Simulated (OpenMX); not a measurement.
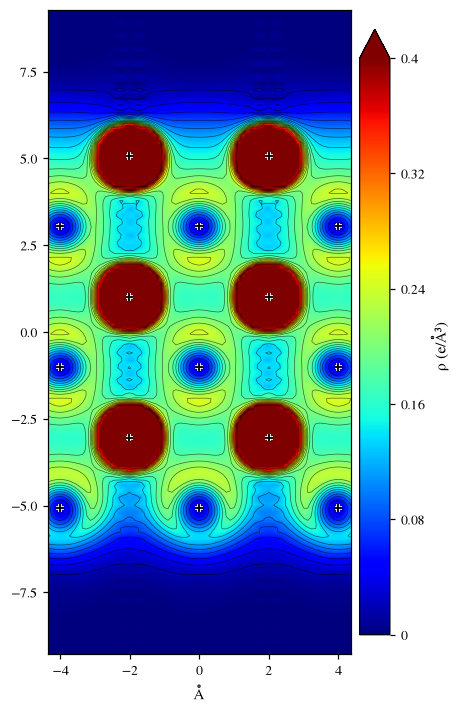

The valence pseudo-density on a plane through atoms (crosses mark nuclei in the plane).

These are results of Kohn-Sham DFT of a periodic cell, PBE, OpenMX 2013 PBE set (OpenMX), not measurements.

Candidates:
A. Pd, a = 3.84 Å, b = 3.84 Å, c = 3.84 Å, α = 90.00°, β = 90.00°, γ = 90.00°. Space group Fm-3m; computed pressure about 22 GPa in this cell.
B. HfOs, a = 3.24 Å, b = 3.24 Å, c = 3.24 Å, α = 90.00°, β = 90.00°, γ = 90.00°. Space group Pm-3m; computed pressure about 5 GPa in this cell.
C. TiAl (slab), a = 2.84 Å, b = 2.84 Å, c = 25.15 Å, α = 90.00°, β = 90.00°, γ = 90.00°. Not relaxed (largest force component 0.4 eV/Å).

### Which candidate gave the map?

Candidate C: TiAl on the (11̄0) plane of the calculation cell, a cut from vacuum to vacuum, which holds Al and Ti. Ti–Al (2.85 Å): the density is about 0.2 e/Å³ at the midpoint.

Timing: 3 timed runs behind this (PBE single point) took 96 s to 5.9 min of wall time each, on one thread of Arm Neoverse V2 or Intel Xeon 6975P-C (Granite Rapids). Launch command of the longest: `openmx HfOs.dat -nt 1 > HfOs.std`. The hosts were shared with other jobs.
